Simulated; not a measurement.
Cd₂SeS (space group P3m1, No. 156): the geometry relaxed with DFT r2SCAN, scalar-relativistic, plane waves, PAW.

```
Cd Se S
1.0
     4.25098    0.00000    0.00000
    -2.12549    3.68146    0.00000
     0.00000    0.00000    6.92959
Cd Se S
2 1 1
Cartesian
  0.0000 0.0000 3.3908
  0.0000 2.4543 0.0735
  0.0000 2.4543 4.3406
  0.0000 0.0000 0.8433
```

Describe the stacking along c, with columns A (0, 0), B (1/3, 2/3), C (2/3, 1/3) of the hexagonal mesh.

Cd(B) – S(A) – Cd(A) – Se(B) (four layers in 6.93 Å).

S and Se layers alone: AB, the hexagonal close-packed type.

Cd: two tetrahedral sites (per hexagonal cell).

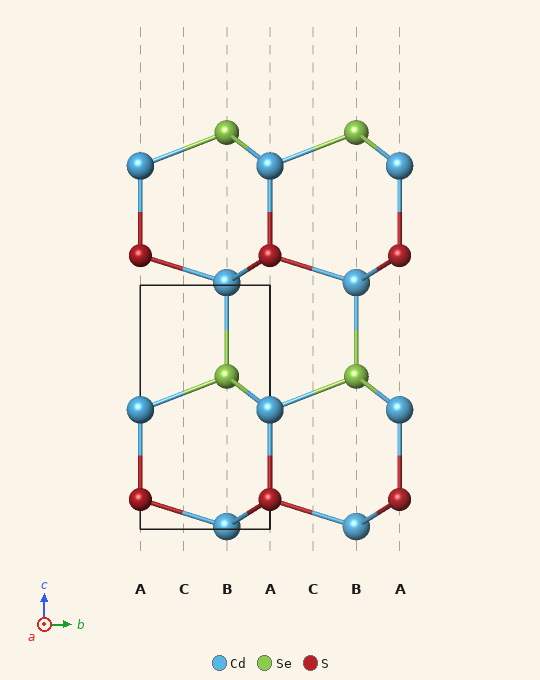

The picture looks along a close-packed row of the hexagonal mesh; c points upwards. The dashed lines mark the three columns A (0, 0), B (1/3, 2/3) and C (2/3, 1/3). The sequence starts with the first layer at or above the cell's origin.

Timing: a run of the r2SCAN cell relaxation behind this (4 atoms in its input) needed 80 s of wall time on one thread of Intel Xeon 6975P-C (Granite Rapids), with a peak memory of 0.73 GiB. The host was shared, and the program was a development build.
